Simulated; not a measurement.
System: Sr, space group Fm-3m (No. 225).

Structure:
```
Sr
1.0
     0.00000    3.01282    3.01282
     3.01282    0.00000    3.01282
     3.01282    3.01282    0.00000
Sr
1
Cartesian
  0.0000 0.0000 0.0000
```

Method: third-order Birch-Murnaghan fit to density functional energies at scaled volumes of the given relaxed cell, shape and atoms relaxed at each volume (as far as symmetry leaves them free); energies count from the fitted minimum; plane waves with PAW datasets, Γ-centred k mesh. Level: PBE, no spin polarisation.

wave cutoff 420 eV; k mesh 12×12×12; occupations Gaussian; smearing width 0.1 eV.

Predict the energy above the minimum against volume. The volume takes the values 48.132, 49.773, 51.414, 53.054, 54.695, 56.336, 57.977, 60.165 Å³/atom.

A third-order Birch–Murnaghan fit gives V0 = 54.54 Å³/atom, B0 = 11.6 GPa and B′ = 4.0. The energy above the minimum is 33.5 meV/atom at volume 48.132 Å³/atom and 17.7 meV/atom at 60.165 Å³/atom; the lowest computed point is at volume 54.695 Å³/atom (0.0 meV/atom), in a single well. The solid is metallic at every point.

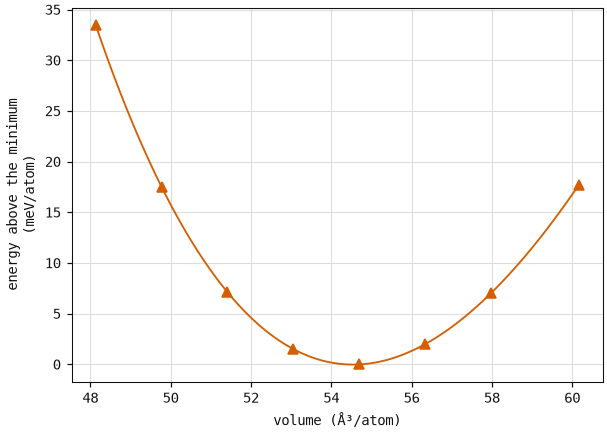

Wall time of the runs, where recorded: PBE single point (7 runs), 1.9 to 2.5 s each; PBE cell relaxation, 9.2 s. They ran on one thread of Arm Neoverse V1. This isn't a like-for-like benchmark. The hosts were shared, and the program was a development build.
